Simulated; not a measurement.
The compound is GeTe (space group R3m, No. 160), taken as the end point of a relaxation with DFT r2SCAN, scalar-relativistic, plane waves, PAW.

```cif
data_structure
_symmetry_space_group_name_H-M 'R3m:H'
_symmetry_Int_Tables_number 160
_cell_length_a 4.1875
_cell_length_b 4.1875
_cell_length_c 11.0508
_cell_angle_alpha 90.000
_cell_angle_beta 90.000
_cell_angle_gamma 120.000
_cell_volume 167.82
loop_
_atom_site_label
_atom_site_type_symbol
_atom_site_symmetry_multiplicity
_atom_site_Wyckoff_symbol
_atom_site_fract_x
_atom_site_fract_y
_atom_site_fract_z
_atom_site_occupancy
Ge1 Ge 3 a 0.00000 0.00000 0.00756 1
Te1 Te 3 a 0.33333 0.66667 0.13810 1
```

Bonds are taken as Ge–Te below 3.1 Å. The graph is simplified in the usual way: terminal and isolated atoms are pruned, two-connected atoms become edges.

Derive the underlying net.

The result is a uninodal 3-connected, two-periodic (layers) net: Ge and Te are 3-connected nodes. It is the hcb net, known from graphene. The layers lie parallel to (001).

| node | links | point symbol | coordination sequence |
| --- | --- | --- | --- |
| Ge and Te | 3 | 6^3 | 3 6 9 12 15 18 21 24 27 30 |

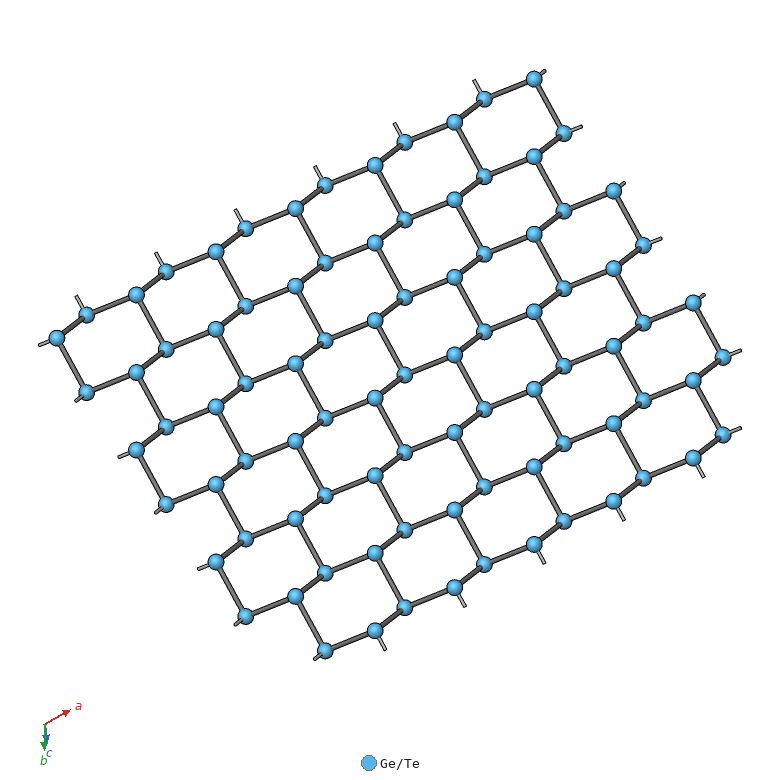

Nodes are coloured by topological kind. One layer is drawn. Edges to nodes outside the piece are drawn as stubs.

Time and hardware: the r2SCAN cell relaxation behind this (2 atoms in its input) took 3.6 min of wall time on one thread of Arm Neoverse V1, with a peak memory of 0.73 GiB. Command: `dft run input.yaml --threads 1 --pin off --max-ram 3584MiB --backend cpu --events-out ev --progress --plain --runs-dir out`. The host was shared with other jobs. The program was a development build.
